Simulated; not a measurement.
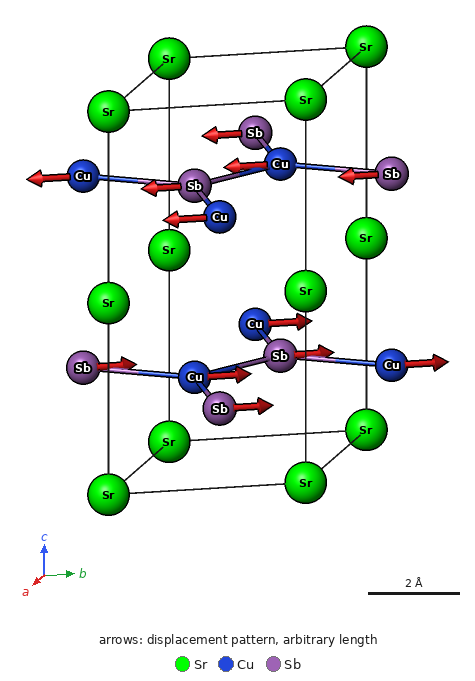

One vibrational mode of solid SrCuSb at the zone centre. Displacements are drawn as red arrows; their common scale and sign are arbitrary. A ball-and-stick model of the cell of the calculation, seen slightly off an axis. Only the shorter bonds are drawn.

Computed with an electronic-structure code, DFT PBEsol, scalar-relativistic, plane waves, PAW. Set-up: plane-wave cutoff 420 eV; k-point mesh 9 × 9 × 4; occupations fermi dirac; smearing width 0.15 eV; no spin polarisation.

The frequencies depend somewhat on the k-mesh and the smearing.

What mode is this, and where does it lie in the spectrum?

Answer. This is the E₂g mode (doubly degenerate; one member of the set is drawn) at 66 cm⁻¹, the lowest optical level, Raman-active by symmetry. The Sr atoms stay at rest; all motion is along b; atoms of one kind move against one another, with no net shift of any sublattice; the kinetic energy is shared as Sb 62 %, Cu 38 %.

The PBEsol phonon run behind this took 2.3 min of wall time on 2 threads of Intel Xeon 6975P-C (Granite Rapids), with a peak memory of 2.5 GiB. The host was shared, so the time is rough. The program was a development build.
